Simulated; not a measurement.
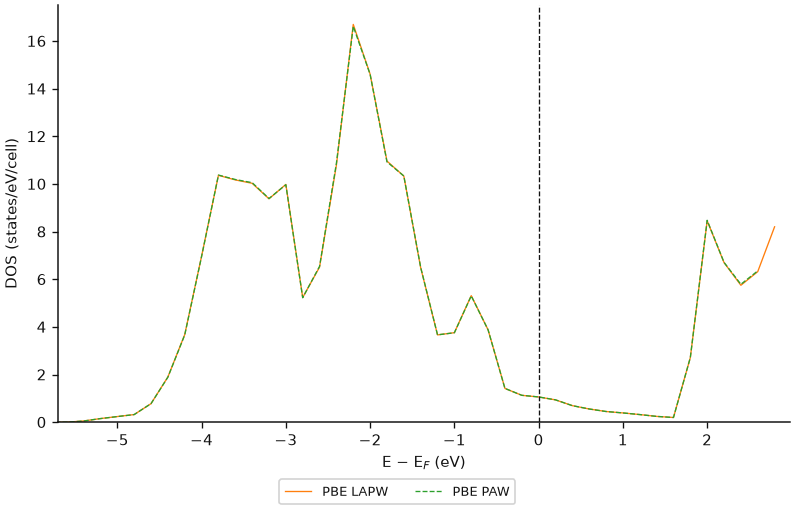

Total densities of states of LaPd3, space group Pm-3m (No. 221), 4 atoms in the cell, by two methods on the same cell. Each is counted from its own Fermi level.

Q: How do the methods compare?

A: PBE LAPW gives a metal with about 1 states per eV and cell at the Fermi level and PBE PAW gives a metal with about 1 states per eV and cell at the Fermi level.

Settings. PBE LAPW: DFT, PBE, all-electron LAPW, scalar-relativistic, no spin polarisation, 10×10×10 k mesh, Fermi-Dirac smearing of 0.05 eV. PBE PAW: DFT, PBE, PAW with the program's default frozen-core files, scalar-relativistic, no spin polarisation, 10×10×10 k mesh, 420 eV cutoff.

Cost: of two timed runs behind this (inputs of 4 atoms), the shorter needed 15 s of wall time and the longer 48 s, on one thread (processor not recorded). The program was a development build.
